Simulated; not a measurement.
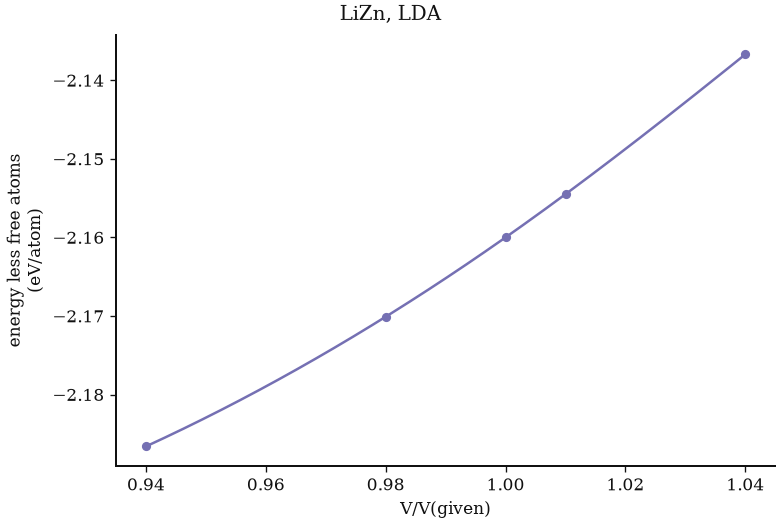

The plot gives the computed energy less free atoms against V/V(given) for LiZn, space group Fd-3m (No. 227).

Cell as given: a = 4.400 Å, b = 4.400 Å, c = 4.400 Å, α = 60.00°, β = 60.00°, γ = 60.00°; 4 atoms.

How it was computed, with an electronic-structure code: periodic Kohn-Sham DFT of a crystal at fixed atoms, scaled to the stated factor times the given cell, energy less spherical unpolarised free atoms. Level: LDA.

```json
{"setting": "method", "value": "all-electron LAPW"}
{"setting": "relativity", "value": "scalar"}
{"setting": "k mesh", "value": "9×9×9"}
{"setting": "occupations", "value": "Fermi–Dirac"}
{"setting": "smearing width", "value": "0.08 eV"}
{"setting": "basis error target", "value": "0.5 (meV/atom)"}
{"setting": "nucleus", "value": "Gaussian"}
```

V(given) is 15.05 Å³/atom.

Tabulate the plotted points.

```csv
V/V(given),energy less free atoms (eV/atom)
0.94,-2.1866
0.98,-2.1701
1.00,-2.1600
1.01,-2.1545
1.04,-2.1367
```

Keep in mind: the volumes run don't bracket the minimum of the energy, so any equilibrium value is extrapolated.

Timing: 5 timed runs behind this (inputs of 4 atoms) needed 24 to 46 s of wall time each (median 24 s), on one thread of Intel Xeon Platinum 8259CL (Skylake/Cascade Lake). The hosts were shared with other jobs. The program was a development build.
